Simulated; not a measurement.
**Geometry relaxation, with input and output: Li**

- system: Li (P6₃/mmc, 4 atoms in the cell)
- method: DFT PBE+D3(BJ), scalar-relativistic, plane waves, PAW, no spin polarisation

The structure derives from a Materials Project entry. It belongs to a series of runs on one base structure; here: volume × 1.03, shape and atoms relaxed. Figures and captions count atoms from 1; the log counts them from 0 in places.

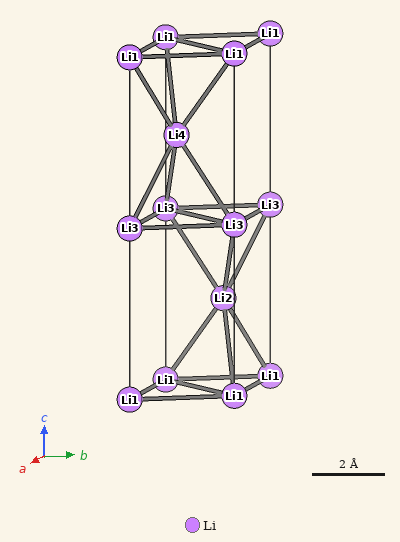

The starting structure (ball-and-stick view of the cell of the calculation, seen slightly off an axis; atoms are numbered from 1 in the order of the input). Near neighbours in the crystal (not all of them lie inside the picture): Li has 12 Li at 2.98 to 2.99 Å.

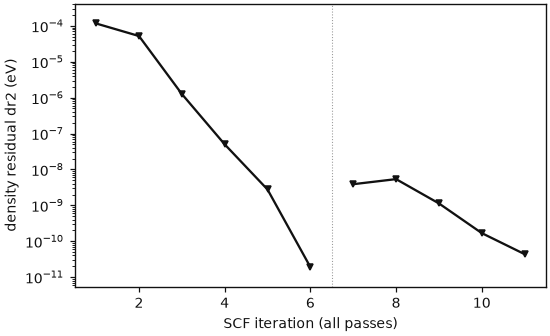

Convergence of the self-consistent field: density residual dr2 against the SCF iteration. The dotted lines part the SCF passes of the relaxation: geometry steps, rejected trials and re-solves on a re-selected basis. The passes take 6 and 5 iterations.

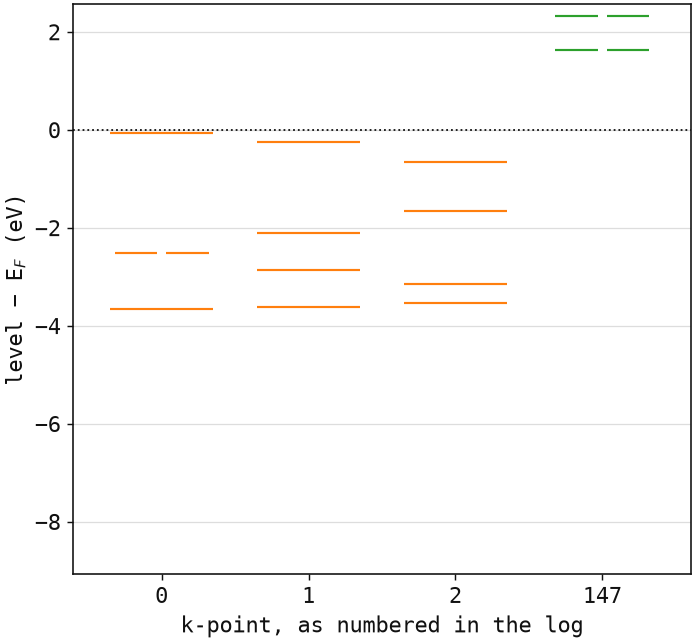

Kohn–Sham levels near the Fermi level (dotted) at the few k-points that the log prints; levels within 0.02 eV of each other stand side by side. The system is metallic on the full mesh.

The input that produced these results follows, with the program's output.

### Input
```yaml
crystal:
  lattice:
    - [2.9792495483, 0.0, 0.0]
    - [-1.4896247742, 2.580105793, 0.0]
    - [0.0, 0.0, 9.7837349758]
  atoms:
    - { symbol: Li, position: [0.0, 0.0, 0.0] }
    - { symbol: Li, position: [0.3333333333, 0.6666666667, 0.25] }
    - { symbol: Li, position: [0.0, 0.0, 0.5] }
    - { symbol: Li, position: [0.6666666667, 0.3333333333, 0.75] }
basis:
  ecutwfc: 420
kpoints:
  mp_grid: { grid: [18, 18, 6] }
hamiltonian:
  xc: pbe
  dispersion: d3bj
scf:
  occupations: { method: gaussian, width: 0.1 }
output:
  forces: true
  stress: true
  eigenvalues: true
relax:
  adjacent_minimum: "off"
  f_tol: 0.01
  max_steps: 30
  cell: { stress_tol: 0.1, fix: [volume] }
```

Run as:
```bash
dft run input.yaml --threads 1 --pin off --max-ram 2560MiB --backend cpu --events-out ev --progress --plain --runs-dir out
```

### Log
```
Engine: dft, aarch64-unknown-linux-gnu
Pseudopotentials: kind: paw
Pseudopotential: Li, paw, valence charge 3, recommended cutoff 420 eV (normal), Li.paw
Functional definition: PBE
  parameter kappa = 0.804
  parameter beta = 0.06672455060314922
  exchange = pbe_x(kappa = kappa, mu = beta*pi^2/3)
  correlation = pbe_c(beta = beta)
Crystal: 4 atoms, lattice volume = 75.205 Å³
Basis set: ecut = 420 eV, 1401 PW (Γ), exchange–correlation on 40×40×144 points (8 copies of the dense FFT grid, shifted against one another)
Bands: 10, of which v1, the nominal top of the filled ones, is band 6 counted from 1 (5 counted from 0)
Symmetry: 24 space group operations
Space group: P63/mmc (ITA 194), of the structure as read, at distance tolerance 4.2e-5 Å
k-points: 148 of 1944
Non-local potential: Li, projectors of the file, l = 0: 3, l = 1: 2, l = 2: 1
PAW form: soft (Blöchl's): semilocal exchange-correlation on the pseudo side does not see the compensation charge
PAW one-centre angular grid: Li, 110 points (default); XC on 64 Gauss nodes
Initial density: superposition of atomic densities (neutral atoms: chi_scale 0, normalization atom), corrected by the library's trained network
Initial wavefunctions: pseudopotential atomic-orbital guess
Functional: x = pbe(κ = 0.804, μ = 0.2195149727645171), c = pbe(β = 0.06672455060314922)
SCF iter   1: F=—  HF=-819.470243 eV  |F-HF|=—  |Δ(HF+E_count)|=         —  Δρ=2.44e-4  dr2=1.17e-4  ethr=1.77e-3  ⟨swp⟩=4.1  Hψ=8145  notcnv=0
preconditioner: auto → none  [metal: Δε(μ)=0.022 eV  Ē_g=4.263 eV  σ=0.100 eV  W_gap=0.12  n_scr=6 (ndim 8)  ℏωp=8.6 eV  f_vac=0.000  D(μ)=1.85/eV (n_scr^D=6)  sad-step TF]
SCF iter   2: F=—  HF=-819.470010 eV  |F-HF|=—  |Δ(HF+E_count)|=   2.33e-4  Δρ=1.58e-4  dr2=5.23e-5  ethr=9.73e-7  ⟨swp⟩=1.6  Hψ=2971  notcnv=0
SCF iter   3: F=—  HF=-819.470017 eV  |F-HF|=—  |Δ(HF+E_count)|=   6.56e-6  Δρ=2.63e-5  dr2=1.27e-6  ethr=4.36e-7  ⟨swp⟩=1.8  Hψ=1631  notcnv=0
iter 4 did not close the SCF: its close was put off for the readings that it lacked (scf_convergence_deferred on its scf_iter line)
SCF iter   4: F=-819.470016 eV  HF=-819.470016 eV  |F-HF|=3.24e-8  |Δ(HF+E_count)|=   5.15e-7  Δρ=7.23e-6  dr2=5.01e-8  ethr=1.06e-8  ⟨swp⟩=1.8  Hψ=1634  notcnv=0
iter 5 did not close the SCF: its close was put off for the readings that it lacked (scf_convergence_deferred on its scf_iter line)
SCF iter   5: F=-819.470016 eV  HF=-819.470016 eV  |F-HF|=1.75e-9  |Δ(HF+E_count)|=   2.16e-8  Δρ=1.37e-6  dr2=2.76e-9  ethr=4.17e-10  ⟨swp⟩=2.5  Hψ=2348  notcnv=0
SCF iter   6: F=-819.470016 eV  HF=-819.470016 eV  |F-HF|=2.96e-12  |Δ(HF+E_count)|=  8.33e-10  Δρ=1.34e-7  dr2=1.90e-11  ethr=2.30e-11  ⟨swp⟩=1.4  Hψ=4406  notcnv=0
SCF 1 converged in 6 iterations: F = -819.470016 eV  dr2 = 1.90e-11
  greatest PAW one-centre occupation: 1.000 electrons in one spin orbital (limit 2), on the Li atom at site 3 (counted from 0), in its partial waves of l = 0
relax step   1: F+E_penalty+E_count = -819.47001605 eV  Δ(F+E_penalty+E_count) = +0.000e0 eV  max|allowed force component| = 1.128e-17 eV/Å  Δτ_max = 0.0000 Å  P = -0.434 GPa  Ω = 75.205 Å³  fix = [volume]  reactions: volume -0.434 GPa  (6 SCF iters, dr2 threshold 1.00e-7 eV, accepted)
Initial density: handed on by an earlier stage of this run
Initial wavefunctions: pseudopotential atomic-orbital guess (no wavefunctions were taken with the density)
iter 1 solved again at ethr=2.89e-10 eV; its pass at ethr=3.10e-3 eV (dr2=3.47e-8 eV) is discarded
SCF iter   1: F=—  HF=-819.470003 eV  |F-HF|=—  |Δ(HF+E_count)|=         —  Δρ=1.33e-6  dr2=3.88e-9  ethr=2.89e-10  ⟨swp⟩=3.0  Hψ=13095  notcnv=0
preconditioner: auto → none  [metal: Δε(μ)=0.024 eV  Ē_g=4.263 eV  σ=0.100 eV  W_gap=0.13  n_scr=6 (ndim 8)  ℏωp=8.6 eV  f_vac=0.000  D(μ)=1.85/eV (n_scr^D=6)]
SCF iter   2: F=—  HF=-819.470016 eV  |F-HF|=—  |Δ(HF+E_count)|=   1.32e-5  Δρ=1.25e-6  dr2=5.37e-9  ethr=3.23e-11  ⟨swp⟩=2.0  Hψ=2414  notcnv=0
SCF iter   3: F=—  HF=-819.470016 eV  |F-HF|=—  |Δ(HF+E_count)|=   1.09e-9  Δρ=6.30e-7  dr2=1.13e-9  ethr=3.23e-11  ⟨swp⟩=1.1  Hψ=1489  notcnv=0
SCF iter   4: F=—  HF=-819.470016 eV  |F-HF|=—  |Δ(HF+E_count)|=  1.53e-10  Δρ=2.79e-7  dr2=1.68e-10  ethr=9.38e-12  ⟨swp⟩=1.0  Hψ=1487  notcnv=0
SCF iter   5: F=-819.470016 eV  HF=-819.470016 eV  |F-HF|=1.46e-11  |Δ(HF+E_count)|=  1.17e-11  Δρ=1.38e-7  dr2=4.35e-11  ethr=1.33e-12  ⟨swp⟩=3.0  Hψ=3877  notcnv=0
SCF 2 converged in 5 iterations: F = -819.470016 eV  dr2 = 4.35e-11
relax step   2: F+E_penalty+E_count = -819.47001605 eV  Δ(F+E_penalty+E_count) = +8.413e-12 eV  max|allowed force component| = 1.214e-17 eV/Å  Δτ_max = 0.0000 Å  P = -0.434 GPa  Ω = 75.205 Å³  fix = [volume]  reactions: volume -0.434 GPa  stress off target by 1.91e-2 GPa on what of the cell is left free  SCF on the basis re-selected at this cell (its energy is not comparable with the rows above)  (5 SCF iters)
basis re-selected at this cell: Δ(F+E_penalty+E_count) = +8.413e-12 eV, ΔP = -0.000 GPa vs the last step (what re-selecting the basis moved, of the pressure what is left beyond the Pulay correction that the steps carried, after the strain that the cell walked since its last selection, with what the two solves' SCF thresholds leave and, on support functions, any second-order correction that the steps lacked; it is no measure of the basis error at this ecutwfc). This SCF's stress stands 1.91e-2 GPa from its target on what of the cell is left free (relax.cell.stress_tol is 1.00e-1 GPa) and its largest allowed force component is 1.21e-17 eV/Å (relax.f_tol is 1.00e-2 eV/Å): within both
SCF converged after 5 iterations
Free energy (F): -819.470016 eV
Harris-Foulkes:  -819.470016 eV  (|F-HF|=1.46e-11)
Internal energy: -819.460750 eV  (E = F + TS)
E sigma→0 (E₀):  -819.465383 eV
Entropy (-TS):   -0.009266 eV (-2.316 meV/atom)
Fermi energy:    1.257115 eV
--- Per-component energies (eV) ---
  E_band       = -361.374615
  E_kinetic    = 85.882322
  E_local      = -519.405368  (includes V_loc(G=0)·N_el)
  E_nonlocal   = -132.837337
  E_hartree    = 154.001492
  E_xc         = -40.756732
  E_vxc        = -52.482695  (∫ρ·V_xc dr)
  E_paw        = -84.086110  (= ΣΔE_a)
  E_vpaw       = -50.534534  (= ΣTr[D̂ρ^β])
  E_aug_tail   = 0.000008  (compensation charges beyond the density's cutoff)
  E_ewald      = -281.529786
  E_disp       = -0.729242  (pairwise vdW)
  E_smearing   = -0.009266  (= −TS)
  E_closure    = -0.000000  (closes the sum)
  Σ components = -819.470016   (vs F -819.470016, Δ=0.00e0)
--- Forces (eV/Å), atoms counted from 1 ---
  atom   1  Li     0.00000000     0.00000000    -0.00000000
  atom   2  Li     0.00000000    -0.00000000     0.00000000
  atom   3  Li     0.00000000    -0.00000000     0.00000000
  atom   4  Li    -0.00000000     0.00000000     0.00000000
  max |Σ_I F_I| component: 2.31e-18 eV/Å
--- Stress (GPa, compression-positive) ---
       -0.424286       0.000000       0.000000
        0.000000      -0.424286       0.000000
        0.000000       0.000000      -0.452863
  P = ⅓ Tr σ = -0.4338 GPa (-4.338 kbar)
--- Band table (eV; the first three rows and the last of 148) ---
  k-point 0: bands = ["-45.1175", "-45.1062", "-45.1049", "-45.0936", "-2.3985", "-1.2619", "-1.2613", "1.1924", "4.3893", "9.5870"]
  k-point 1: bands = ["-45.1171", "-45.1087", "-45.1024", "-45.0941", "-2.3669", "-1.6075", "-0.8570", "1.0129", "4.6466", "8.3594"]
  k-point 2: bands = ["-45.1159", "-45.1115", "-45.0996", "-45.0952", "-2.2719", "-1.8919", "-0.4002", "0.5926", "5.2999", "7.2177"]
  k-point 147: bands = ["-45.0878", "-45.0878", "-45.0866", "-45.0866", "2.8896", "2.8896", "3.5899", "3.5899", "3.8697", "3.8697"]
--- Relaxed structure (1 steps of the walk, 1 accepted, 1 SCFs on fresh bases) ---
  F+E_penalty+E_count = -819.47001605 eV   max|allowed force component| = 1.214e-17 eV/Å   (the final SCF, on the basis selected at the relaxed cell)
  cell:  # Å, volume = 75.2054 Å³
    - [2.979249548276263, 2.8867541094364773e-11, 0.0]
    - [-1.4896247741631314, 2.580105793006123, 0.0]
    - [0.0, 0.0, 9.7837349758]
  atoms:
    - { symbol: Li, position: [0.0, 0.0, 0.0] }
    - { symbol: Li, position: [0.33333333333333337, 0.666666666666667, 0.25000000000000006] }
    - { symbol: Li, position: [0.0, 0.0, 0.5000000000000001] }
    - { symbol: Li, position: [0.6666666666666669, 0.3333333333333334, 0.7500000000000001] }
```

### Trajectory as extended XYZ (Å, eV, eV/Å), 2 frames, from step=1 to step=2
```
4
Lattice="2.9792 0.0000 0.0000 -1.4896 2.5801 0.0000 0.0000 0.0000 9.7837" Properties=species:S:1:pos:R:3:forces:R:3 step=1 energy=-819.47002 pressure_GPa=-0.43
Li    0.0000    0.0000    0.0000    0.0000   0.0000   0.0000
Li    0.0000    1.7201    2.4459    0.0000   0.0000   0.0000
Li    0.0000    0.0000    4.8919    0.0000   0.0000   0.0000
Li    1.4896    0.8600    7.3378    0.0000   0.0000   0.0000
4
Lattice="2.9792 0.0000 0.0000 -1.4896 2.5801 0.0000 0.0000 0.0000 9.7837" Properties=species:S:1:pos:R:3:forces:R:3 step=2 energy=-819.47002 pressure_GPa=-0.43
Li    0.0000    0.0000    0.0000    0.0000   0.0000   0.0000
Li    0.0000    1.7201    2.4459    0.0000   0.0000   0.0000
Li    0.0000    0.0000    4.8919    0.0000   0.0000   0.0000
Li    1.4896    0.8600    7.3378    0.0000   0.0000   0.0000
```

### Results in brief

| quantity | value |
| --- | --- |
| outcome | converged |
| space group (tolerance 0.01 Å) | P6₃/mmc (194) |
| electrons treated | 12 |
| free energy | −819.4700 eV |
| Fermi energy | 1.257 eV |
| gap on the k-point mesh | none (metallic) |
| pressure | −0.43 GPa |
| final volume | 75.21 Å³ |
| largest force (length of the vector) at the end | under 0.001 eV/Å |
| final cell | a = 2.979 Å, b = 2.979 Å, c = 9.784 Å, α = 90.00°, β = 90.00°, γ = 120.00° |
| hardware | 1 thread of Arm Neoverse V2, 24 GiB of memory available, shared host |
| wall time | 11 s |
| peak memory | 0.39 GiB |
